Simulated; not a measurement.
# Single-point calculation, with input and output: Ti$_{16}$ClO$_{31}$ (charge +1) (part 2 of 3)

Ti$_{16}$ClO$_{31}$ (defect cell, 48 atoms in the cell, total charge +1); DFT PBE, scalar-relativistic, plane waves, PAW, spin-polarised; cutoff 420 eV, 2×2×2 k-mesh, Gaussian smearing of 0.05 eV, collinear spins. The structure derives from a Materials Project entry.

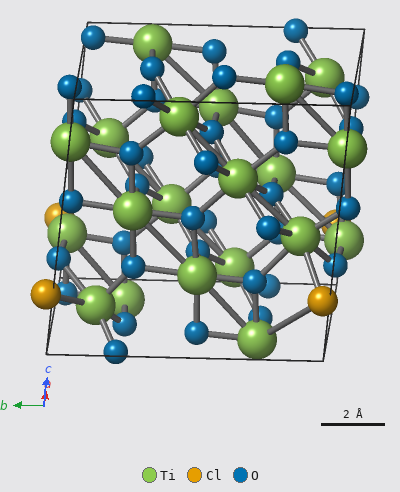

**Figure 1.** The structure (ball-and-stick view of the cell of the calculation, seen at an oblique angle). An atom can appear more than once, as a periodic image.

### Log, continued
```
--- Forces (eV/Å), atoms counted from 1 ---
  atom   1  Ti     0.03385731    -0.07207389    -0.05509794
  atom   2  Ti     0.42305383    -0.01784313    -0.04165025
  atom   3  Ti    -0.53680565     0.11175597     0.11467372
  atom   4  Ti    -0.03701523     0.08522345     0.05531298
  atom   5  Ti     0.54170574     0.11645030     0.11566945
  atom   6  Ti    -0.03088343    -0.07619918    -0.05300536
  atom   7  Ti     0.04303590     0.08884358     0.05440421
  atom   8  Ti    -0.42589045    -0.01670657    -0.04137068
  atom   9  Ti     0.00381007     0.10396459     0.07059129
  atom  10  Ti     0.01336043     0.06652281    -0.01909665
  atom  11  Ti    -0.01421378     0.06890819    -0.02111103
  atom  12  Ti     0.00062129     0.10733747     0.04371589
  atom  13  Ti     0.00401118     0.20293324     0.05734916
  atom  14  Ti    -0.14485952    -0.04494223    -0.02044009
  atom  15  Ti     0.14331255    -0.04354964    -0.02100446
  atom  16  Ti    -0.00232104    -0.11890862    -0.07093447
  atom  17  Cl     0.00196813    -0.00986115     0.01087077
  atom  18  O      0.00772246    -0.01073632     0.03763110
  atom  19  O     -0.00877626    -0.00945063     0.04295016
  atom  20  O      0.00107665    -0.05838776     0.80587616
  atom  21  O      0.05004317    -0.12265793    -0.00193632
  atom  22  O     -0.01218035    -0.03112365    -0.00024665
  atom  23  O      0.00201466     0.31002294    -0.00297318
  atom  24  O     -0.11547938    -0.17029080    -0.02439164
  atom  25  O     -0.22689905     0.01830612     0.40057943
  atom  26  O     -0.00190633     0.01491295     0.06398981
  atom  27  O     -0.00063184    -0.02714993    -0.03079035
  atom  28  O      0.22575441     0.02113796     0.39849108
  atom  29  O      0.08508967     0.08467912     0.00605762
  atom  30  O      0.02984678    -0.32002184     0.00156792
  atom  31  O     -0.04620869    -0.16678036     0.02105155
  atom  32  O     -0.02571709     0.18651775     0.00706613
  atom  33  O      0.01195245    -0.03167319     0.00054976
  atom  34  O      0.11475978    -0.16811167    -0.02466855
  atom  35  O     -0.05327703    -0.12218531    -0.00128616
  atom  36  O     -0.00109944     0.31208329    -0.00341345
  atom  37  O     -0.03076006    -0.32052062     0.00224353
  atom  38  O      0.02381204     0.18494323     0.00672901
  atom  39  O     -0.08638216     0.08530095     0.00635244
  atom  40  O      0.04736824    -0.16547475     0.02033416
  atom  41  O     -0.00114230     0.01203465     0.04037923
  atom  42  O     -0.23944454     0.01720709    -0.49219367
  atom  43  O      0.23928673     0.01836303    -0.49197541
  atom  44  O     -0.00225447    -0.01431246    -0.08165060
  atom  45  O     -0.02923877    -0.01320508    -0.01509566
  atom  46  O      0.00016414    -0.03927753    -0.68536367
  atom  47  O     -0.00171823    -0.01526804    -0.17136716
  atom  48  O      0.02747677    -0.01069145    -0.01336005
  max |Σ_I F_I| component: 4.50e-5 eV/Å
--- Band table (eV; the first three rows and the last of 16) ---
  k-point 0 ↑: bands = ["-48.2187", "-48.1829", "-47.9581", "-47.9527", "-47.9123", "-47.9047", "-47.8615", "-47.8571", "-47.8567", "-47.8485", "-47.8306", "-47.8107", "-47.8048", "-47.7971", "-47.7796", "-47.6600", "-24.8044", "-24.5176", "-24.4965", "-24.4308", "-24.4045", "-24.4023", "-24.3998", "-24.3640", "-24.3541", "-24.2905", "-24.2735", "-24.2508", "-24.2417", "-24.2218", "-24.2053", "-24.1905", "-24.1861", "-24.1764", "-24.1709", "-24.1574", "-24.1504", "-24.1487", "-24.1414", "-24.1347",
      "-24.1343", "-24.1239", "-24.1157", "-24.1142", "-24.1089", "-24.0863", "-24.0705", "-24.0570", "-24.0565", "-24.0481", "-24.0353", "-24.0289", "-24.0174", "-24.0147", "-24.0120", "-24.0112", "-24.0037", "-23.9936", "-23.9755", "-23.9702", "-23.9635", "-23.9394", "-23.9246", "-23.8957", "-9.2294", "-8.6406", "-8.5899", "-8.5724", "-8.4402", "-8.2572", "-8.2453", "-8.2244", "-8.0916", "-8.0367", "-7.9785", "-7.9107", "-7.8544", "-7.8178", "-7.8075", "-7.7941",
      "-7.7852", "-7.7578", "-7.7505", "-7.7145", "-7.7114", "-7.6962", "-7.6307", "-7.6050", "-7.5599", "-7.5372", "-7.4871", "-7.4746", "-7.4376", "-7.3057", "-7.2569", "-5.6277", "3.0101", "3.4858", "3.5343", "3.6217", "3.7364", "3.8262", "4.0238", "4.0790", "4.1462", "4.1992", "4.2547", "4.2704", "4.2798", "4.2941", "4.4294", "4.5480", "4.5521", "4.5796", "4.6162", "4.6420", "4.6594", "4.7433", "4.7478", "4.8144",
      "4.8627", "4.9273", "4.9790", "5.0357", "5.1489", "5.2159", "5.2346", "5.2774", "5.3244", "5.3358", "5.3754", "5.3923", "5.4667", "5.5015", "5.5084", "5.5646", "5.5773", "5.6465", "5.6938", "5.6967", "5.8154", "5.8285", "5.8875", "5.9485", "5.9752", "6.1890", "6.2336", "6.2527", "6.3063", "6.3176", "6.3703", "6.4200", "6.4370", "6.4840", "6.5529", "6.5707", "6.5984", "6.6460", "6.6899", "6.7319",
      "6.7787", "6.8227", "6.9875", "6.9948", "7.1902", "7.2412", "7.2971", "7.3753", "7.3813", "7.4088", "7.4232", "7.4602", "7.4615", "7.4663", "7.6485", "7.6980", "7.7156", "7.7299", "7.7480", "7.8064", "7.8337", "7.9294", "8.1150", "8.1529", "8.1818", "8.2084", "8.2136", "8.3146", "8.4144", "8.4511", "8.4594", "8.9108", "10.5197", "10.9526", "10.9887", "11.1389", "11.1584", "11.1707", "11.1731", "11.2556",
      "11.3321", "11.3431", "11.3692", "11.3835", "11.5216", "11.5794", "11.5861", "11.6109", "11.6821", "11.7018", "11.8025", "11.8369", "11.8440", "11.8934", "11.9741", "11.9754", "12.0281", "12.0725", "12.0758", "12.1572", "12.1614", "12.1909", "12.2092", "12.2099", "12.2295", "12.2478", "12.2814", "12.3384", "12.3690", "12.4445", "12.4988", "12.5684", "12.5987", "12.6580", "12.7155", "12.7401", "12.7784", "12.9163", "12.9411", "13.2042",
      "13.4227"]
  k-point 1 ↑: bands = ["-48.2187", "-48.1829", "-47.9578", "-47.9531", "-47.9123", "-47.9046", "-47.8614", "-47.8574", "-47.8567", "-47.8481", "-47.8314", "-47.8093", "-47.8060", "-47.7962", "-47.7801", "-47.6600", "-24.7991", "-24.5391", "-24.4963", "-24.4141", "-24.4055", "-24.3990", "-24.3892", "-24.3487", "-24.3298", "-24.3100", "-24.2979", "-24.2780", "-24.2450", "-24.2425", "-24.2192", "-24.2075", "-24.1982", "-24.1877", "-24.1754", "-24.1691", "-24.1527", "-24.1509", "-24.1273", "-24.1256",
      "-24.1224", "-24.1209", "-24.1007", "-24.0832", "-24.0700", "-24.0629", "-24.0611", "-24.0455", "-24.0404", "-24.0345", "-24.0286", "-24.0215", "-24.0204", "-24.0152", "-24.0121", "-24.0082", "-24.0066", "-24.0024", "-23.9895", "-23.9788", "-23.9734", "-23.9637", "-23.9507", "-23.8943", "-9.0513", "-8.9728", "-8.5163", "-8.4926", "-8.3152", "-8.2726", "-8.2566", "-8.2283", "-8.2002", "-8.0247", "-7.9701", "-7.9247", "-7.9176", "-7.9115", "-7.8945", "-7.8882",
      "-7.8787", "-7.7105", "-7.6708", "-7.6559", "-7.6270", "-7.5973", "-7.5825", "-7.5467", "-7.5369", "-7.5129", "-7.4889", "-7.4591", "-7.4437", "-7.3419", "-7.3070", "-5.6274", "3.1501", "3.2702", "3.8038", "3.8139", "3.8816", "3.9690", "4.0302", "4.0620", "4.1064", "4.1429", "4.1596", "4.2105", "4.2407", "4.3198", "4.3716", "4.4174", "4.4186", "4.4589", "4.5422", "4.6163", "4.6181", "4.7008", "4.7359", "4.7575",
      "4.7833", "4.8032", "4.8215", "4.8472", "4.8985", "4.9987", "5.0905", "5.1378", "5.1676", "5.1756", "5.2549", "5.3215", "5.4217", "5.4745", "5.6747", "5.7246", "5.7599", "5.7644", "5.7960", "5.8643", "5.9311", "5.9701", "5.9879", "6.1608", "6.2007", "6.3174", "6.3727", "6.4381", "6.4625", "6.5099", "6.5248", "6.5922", "6.6596", "6.6795", "6.7190", "6.7407", "6.7649", "6.7684", "6.8405", "6.9055",
      "6.9395", "6.9768", "7.0112", "7.0259", "7.1262", "7.1600", "7.1941", "7.2504", "7.2797", "7.3576", "7.3885", "7.4077", "7.4427", "7.4731", "7.5055", "7.5187", "7.5658", "7.6130", "7.7254", "7.7705", "7.8032", "7.8662", "7.9225", "7.9288", "7.9814", "8.0481", "8.0852", "8.1259", "8.2181", "8.2579", "8.6686", "8.7202", "10.5247", "11.0919", "11.1674", "11.1745", "11.2273", "11.2858", "11.2939", "11.3404",
      "11.3537", "11.4001", "11.4226", "11.4708", "11.4854", "11.5189", "11.5886", "11.6093", "11.6476", "11.7125", "11.7229", "11.7530", "11.8297", "11.8612", "11.8996", "11.9206", "11.9230", "11.9822", "12.0505", "12.0769", "12.0901", "12.1450", "12.1709", "12.1961", "12.2180", "12.2432", "12.2660", "12.3346", "12.3561", "12.4190", "12.5038", "12.5326", "12.5557", "12.6073", "12.6599", "12.7615", "12.8192", "12.9296", "13.1767", "13.2041",
      "13.5683"]
  k-point 2 ↑: bands = ["-48.2187", "-48.1829", "-47.9578", "-47.9531", "-47.9123", "-47.9046", "-47.8614", "-47.8572", "-47.8569", "-47.8481", "-47.8314", "-47.8093", "-47.8060", "-47.7962", "-47.7801", "-47.6600", "-24.7991", "-24.5391", "-24.4963", "-24.4141", "-24.4055", "-24.3993", "-24.3884", "-24.3498", "-24.3298", "-24.3100", "-24.2974", "-24.2780", "-24.2451", "-24.2425", "-24.2193", "-24.2075", "-24.1982", "-24.1878", "-24.1754", "-24.1691", "-24.1527", "-24.1504", "-24.1273", "-24.1256",
      "-24.1225", "-24.1216", "-24.1007", "-24.0834", "-24.0700", "-24.0629", "-24.0610", "-24.0458", "-24.0404", "-24.0333", "-24.0283", "-24.0221", "-24.0209", "-24.0152", "-24.0119", "-24.0082", "-24.0069", "-24.0023", "-23.9895", "-23.9788", "-23.9734", "-23.9636", "-23.9506", "-23.8943", "-9.0513", "-8.9727", "-8.5164", "-8.4925", "-8.3151", "-8.2727", "-8.2566", "-8.2286", "-8.2001", "-8.0247", "-7.9697", "-7.9249", "-7.9177", "-7.9115", "-7.8945", "-7.8887",
      "-7.8786", "-7.7107", "-7.6708", "-7.6559", "-7.6270", "-7.5969", "-7.5822", "-7.5472", "-7.5364", "-7.5129", "-7.4890", "-7.4597", "-7.4434", "-7.3419", "-7.3070", "-5.6274", "3.1501", "3.2702", "3.8037", "3.8137", "3.8820", "3.9690", "4.0298", "4.0624", "4.1059", "4.1437", "4.1595", "4.2114", "4.2408", "4.3196", "4.3711", "4.4174", "4.4183", "4.4583", "4.5423", "4.6159", "4.6175", "4.7007", "4.7361", "4.7587",
      "4.7859", "4.8021", "4.8202", "4.8482", "4.8989", "4.9996", "5.0902", "5.1383", "5.1684", "5.1757", "5.2556", "5.3220", "5.4227", "5.4762", "5.6749", "5.7231", "5.7563", "5.7634", "5.7948", "5.8636", "5.9311", "5.9705", "5.9880", "6.1602", "6.2006", "6.3166", "6.3724", "6.4360", "6.4622", "6.5091", "6.5244", "6.5929", "6.6608", "6.6787", "6.7176", "6.7398", "6.7645", "6.7678", "6.8405", "6.9052",
      "6.9395", "6.9758", "7.0116", "7.0252", "7.1279", "7.1600", "7.1946", "7.2528", "7.2793", "7.3588", "7.3882", "7.4081", "7.4421", "7.4739", "7.5076", "7.5197", "7.5653", "7.6134", "7.7249", "7.7718", "7.8044", "7.8664", "7.9226", "7.9297", "7.9819", "8.0480", "8.0860", "8.1247", "8.2177", "8.2572", "8.6693", "8.7196", "10.5246", "11.0929", "11.1676", "11.1738", "11.2263", "11.2860", "11.2939", "11.3397",
      "11.3515", "11.3998", "11.4228", "11.4677", "11.4841", "11.5190", "11.5878", "11.6101", "11.6438", "11.7155", "11.7234", "11.7539", "11.8284", "11.8628", "11.8992", "11.9210", "11.9234", "11.9839", "12.0503", "12.0792", "12.0915", "12.1456", "12.1712", "12.1980", "12.2179", "12.2427", "12.2653", "12.3352", "12.3548", "12.4177", "12.5024", "12.5333", "12.5560", "12.6084", "12.6599", "12.7608", "12.8199", "12.9297", "13.1771", "13.2032",
      "13.5686"]
  k-point 7 ↓: bands = ["-48.2187", "-48.1829", "-47.9580", "-47.9527", "-47.9124", "-47.9045", "-47.8614", "-47.8571", "-47.8568", "-47.8487", "-47.8303", "-47.8108", "-47.8049", "-47.7973", "-47.7797", "-47.6601", "-24.8096", "-24.5229", "-24.4773", "-24.4422", "-24.4271", "-24.3917", "-24.3900", "-24.3644", "-24.3424", "-24.2985", "-24.2735", "-24.2239", "-24.2100", "-24.2098", "-24.1975", "-24.1963", "-24.1874", "-24.1766", "-24.1693", "-24.1689", "-24.1649", "-24.1612", "-24.1457", "-24.1435",
      "-24.1308", "-24.1185", "-24.1183", "-24.1081", "-24.1025", "-24.0949", "-24.0584", "-24.0511", "-24.0493", "-24.0476", "-24.0314", "-24.0274", "-24.0240", "-24.0236", "-24.0180", "-24.0154", "-23.9998", "-23.9959", "-23.9924", "-23.9803", "-23.9688", "-23.9445", "-23.9279", "-23.8928", "-8.7830", "-8.5596", "-8.5170", "-8.5000", "-8.4666", "-8.4000", "-8.3945", "-8.3129", "-8.1693", "-8.0567", "-8.0521", "-8.0296", "-7.9840", "-7.9793", "-7.9397", "-7.9103",
      "-7.8541", "-7.6523", "-7.6332", "-7.6230", "-7.6176", "-7.6087", "-7.5991", "-7.5904", "-7.5552", "-7.5425", "-7.4836", "-7.4123", "-7.4008", "-7.3735", "-7.2889", "-5.6915", "3.6123", "3.6575", "3.8799", "4.0051", "4.0616", "4.0825", "4.1007", "4.1478", "4.1788", "4.1795", "4.2021", "4.2510", "4.2892", "4.3394", "4.3447", "4.4014", "4.4324", "4.5069", "4.5735", "4.6124", "4.7576", "4.8186", "4.9004", "4.9122",
      "4.9491", "5.0137", "5.0394", "5.0755", "5.1211", "5.1650", "5.1837", "5.2572", "5.3440", "5.3593", "5.4204", "5.4671", "5.5692", "5.5777", "5.5960", "5.6053", "5.6961", "5.7792", "5.7876", "5.8057", "5.8249", "5.8624", "5.9144", "5.9259", "5.9480", "5.9639", "6.0162", "6.0344", "6.1256", "6.1552", "6.1703", "6.1867", "6.3035", "6.3696", "6.4300", "6.5102", "6.5436", "6.5933", "6.6819", "6.7385",
      "6.7726", "6.9050", "6.9447", "7.0261", "7.0430", "7.0694", "7.0898", "7.1678", "7.1889", "7.2802", "7.3653", "7.3900", "7.3954", "7.4230", "7.4818", "7.4856", "7.6104", "7.6609", "7.7682", "7.7884", "7.8370", "7.9119", "7.9359", "7.9584", "7.9921", "8.0986", "8.2020", "8.2335", "8.2829", "8.3301", "8.3579", "8.3594", "10.7908", "10.8435", "10.9958", "11.0004", "11.0829", "11.1506", "11.2052", "11.2527",
      "11.3267", "11.4257", "11.4896", "11.5047", "11.5655", "11.6069", "11.6409", "11.6465", "11.8062", "11.8446", "11.8479", "11.8905", "11.9108", "11.9964", "12.0236", "12.1068", "12.1253", "12.1566", "12.1686", "12.1814", "12.1933", "12.2372", "12.2594", "12.3103", "12.3200", "12.3415", "12.3637", "12.3923", "12.4349", "12.5291", "12.5697", "12.6080", "12.6998", "12.7024", "12.7692", "12.7755", "12.8090", "12.8286", "12.8694", "12.9050",
      "13.6355"]
```

Time and hardware: the run behind this (48 atoms in its input) took 7.2 min (wall time) on 4 threads of Arm Neoverse V2, with a peak memory of 4.1 GiB. Launch command: `dft run input.yaml --threads 4 --pin off --max-ram 10240MiB --backend cpu --events-out ev --progress --plain --runs-dir out`. The host was shared, and the program was a development build.
